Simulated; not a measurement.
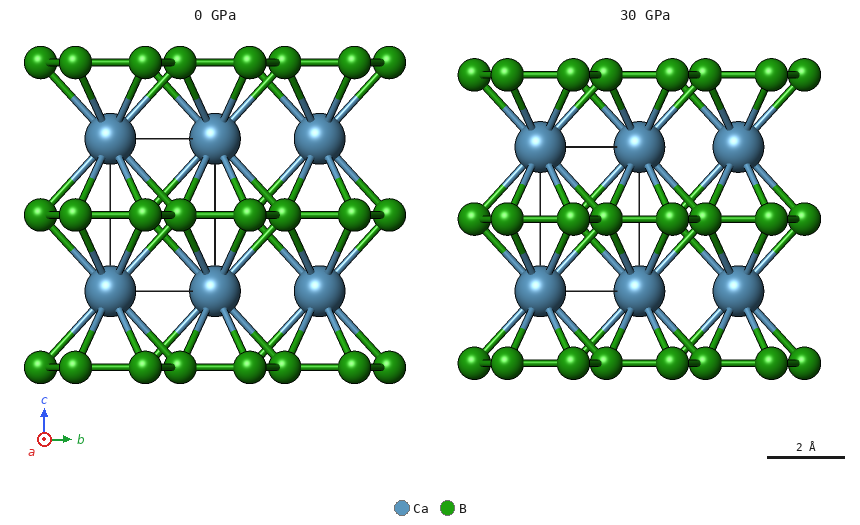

Crystalline CaB₂ (set up in P6/mmm), relaxed (cell and atoms) at several target pressures. The picture shows the first and the last member. A ball-and-stick model of the cell of the calculation, repeated 1 × 2 × 1 with one cell outlined, seen along the a axis.

Computed with an electronic-structure code: LDA, built-in PAW. Settings: plane-wave cutoff 420 eV; k-point mesh 9 × 9 × 7; occupations fermi-dirac; smearing width 0.05 eV; no spin polarisation; cell and atoms relaxed; force threshold 0.01 eV/Å.

```tsv
pressure (GPa)	volume (Å³/atom)	a (Å)	c (Å)
0	11.544	3.165	3.993
2	?	?	?
5	11.146	3.128	3.946
10	10.806	3.096	3.905
20	10.242	3.041	3.836
30	9.786	2.996	3.778
```

Question: Estimate the missing row from the others, and compare with the calculation.

Answer: Murnaghan's form V = V₀(1 + B′P/B₀)^(−1/B′), with V₀ = 11.544 Å³ from the row at zero pressure, fits the other rows with B₀ = 135 GPa and B′ = 3.46 (largest miss 0.004 Å³). At 2 GPa it gives 11.544 × (1 + 3.46 × 2/135)^(−1/3.46) = 11.378 Å³ per atom. The calculation gives 11.375 Å³/atom (a = 3.149 Å, c = 3.973 Å). The estimate is 0.003 Å³/atom too high. From the first member to the last: Ca–Ca 3.165 → 2.996 Å, B–Ca 2.706 → 2.561 Å, B–B 1.827 → 1.729 Å.

The whole series:

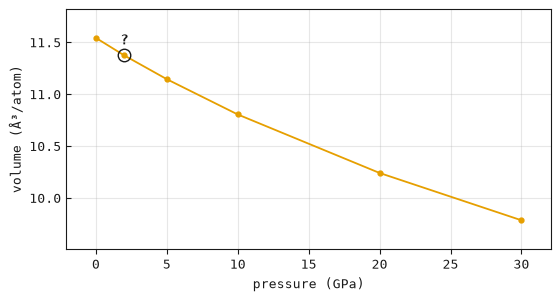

Each member starts from this one structure; whether another phase lies lower wasn't checked.

Cost: 6 timed runs behind this (LDA cell relaxation; inputs of 3 atoms) took 4.7 to 7.3 s of wall time each (median 6.1 s), on 2 threads of Arm Neoverse V1. Launch command: `dft run input.yaml --threads 2 --pin off --max-ram 5632MiB --backend cpu --events-out ev --progress --plain --runs-dir out`. The hosts were shared, so the times are rough. The program was a development build.
